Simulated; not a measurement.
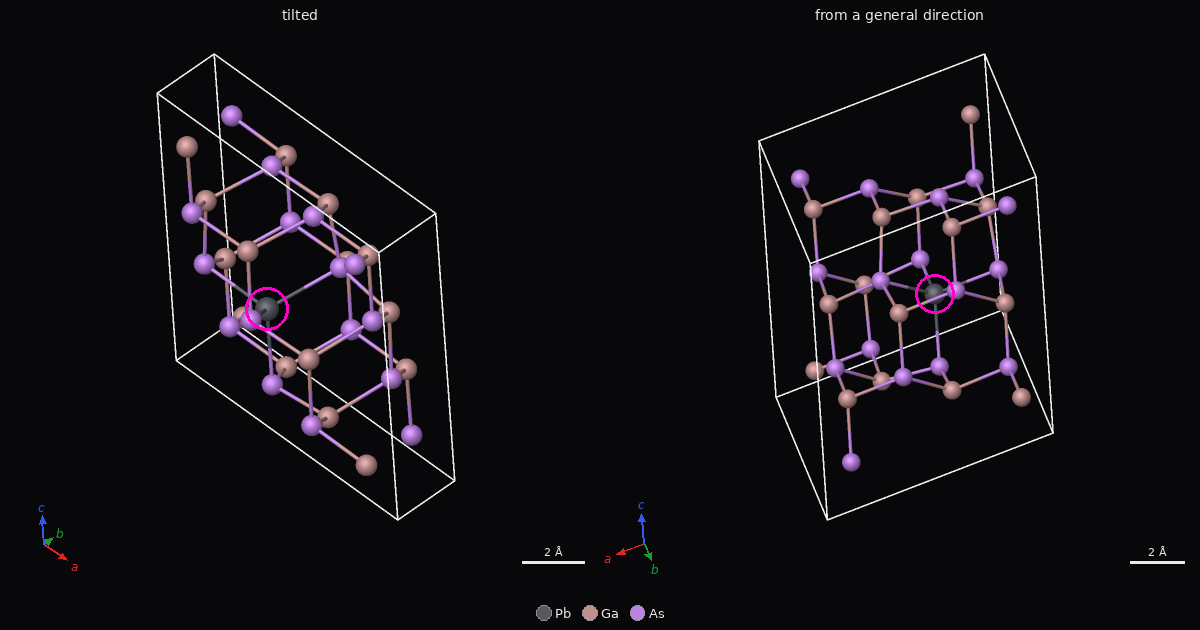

We look at a ball-and-stick model of the crystal slightly off an axis and from a general direction. The frame is the supercell; atoms at its boundary are shown with their periodic copies. The host is GaAs, in a cell of 32 sites, and the cell carries a charge of -1. A ring marks the defect's site.

What kind of defect was put in?

Lead on a gallium site (a substitutional impurity). It is bonded to four As in a tetrahedral arrangement at about 2.8 Å.

The atoms were relaxed in the host's cell with DFT PBEsol, scalar-relativistic, plane waves, PAW.

The PBEsol relaxation behind this (32 atoms in its input) took 42 s of wall time on 8 threads of Arm Neoverse V1, with a peak memory of 2.1 GiB. The machine was shared, and the program was a development build.
